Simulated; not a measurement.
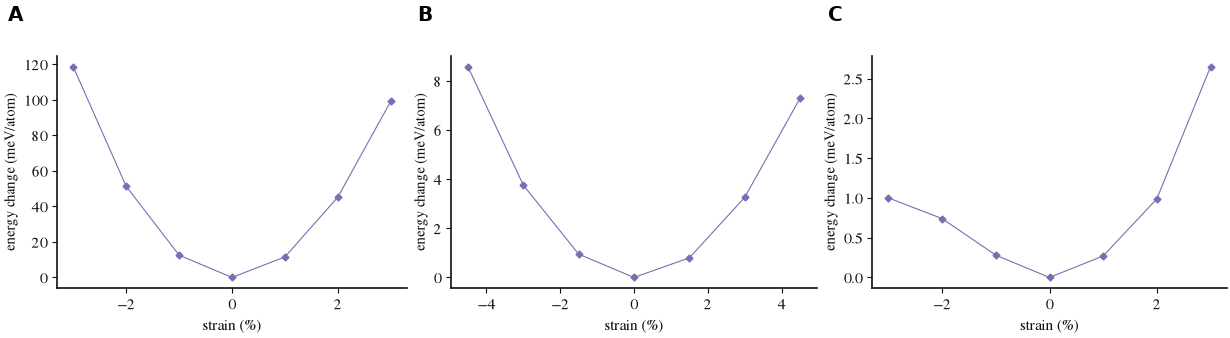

Each panel shows the energy change against strain for one of these solids: RbBr, Pm-3m (No. 221), 35.1 Å³/atom, strain kind uniaxial a; ScPt, Pm-3m (No. 221), 17.7 Å³/atom, strain kind uniaxial a; TaW, Cmmm (No. 65), 16.8 Å³/atom, strain kind isotropic.

How it was computed, with an electronic-structure code: energy, stress and cell of a relaxed crystal along a series of strains, atoms and what the cell freedom names relaxed within the symmetry; stress is positive in compression; plane waves with PAW datasets, Γ-centred k mesh; energies extrapolated to zero smearing. Level: r2SCAN, no spin polarisation.

### Match the panels to the solids.

A is TaW (energy change from 0 meV/atom to 119 meV/atom); B is RbBr (energy change from 0.00 meV/atom to 8.58 meV/atom); C is ScPt (energy change from 0.00 meV/atom to 2.65 meV/atom).

For ScPt, limits of the calculation: given cell holds a small stress on this mesh; stress is not monotonic along the series.

For TaW, limits of the calculation: given cell holds a small stress on this mesh.

Wall time of the runs: r2SCAN cell relaxation (12 runs, 2 atoms), 8 s to 1.8 min each; r2SCAN single point (9 runs, 2 to 4 atoms), 2.3 to 91 s each. They ran on one thread (processor not recorded). This isn't a like-for-like benchmark. The program was a development build.
